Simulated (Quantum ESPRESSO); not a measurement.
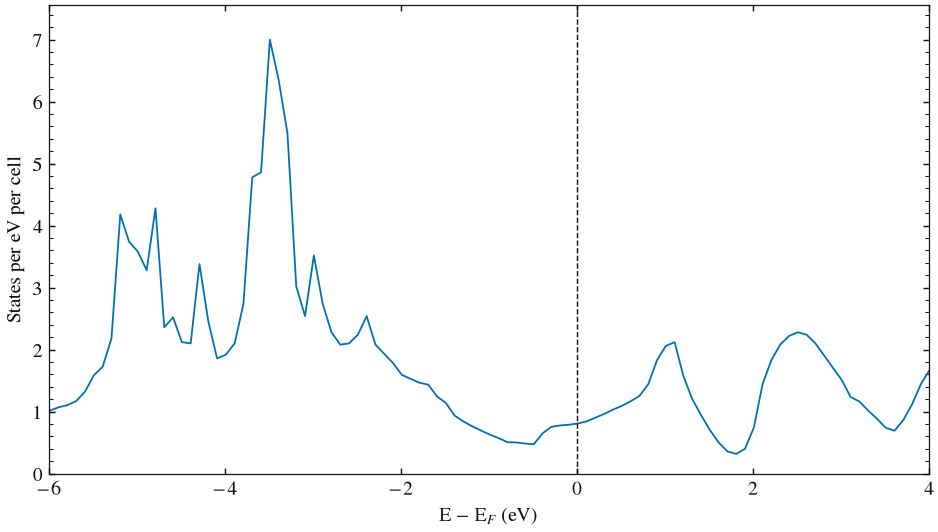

Density of states. Energies are counted from the Fermi level.

The material is fluorite-type NiSi2, space group Fm-3m (No. 225), 3 atoms in the primitive cell; cubic a = 5.406 Å.

Quantum ESPRESSO 7.5; PBEsol, GBRV 1.5 PBEsol, collinear spin, ferromagnetic start that ends with little or no moment, no spin-orbit coupling, 6×6×6 k mesh in the self-consistent step, 612 eV cutoff, Fermi-Dirac smearing of 0.05 eV.

What is the density of states at the Fermi level?

It is a metal. The density of states at the Fermi level is about 0.82 per eV and cell (mean within 0.25 eV), or 0.27 per atom.

The density of states was taken with the optimised tetrahedron method. The k mesh is coarse.

Run time: the Quantum ESPRESSO run behind this (3 atoms in its input) needed 38 s on 2 MPI ranks of Arm Neoverse V2. The host was shared with other jobs, which can slow a run.
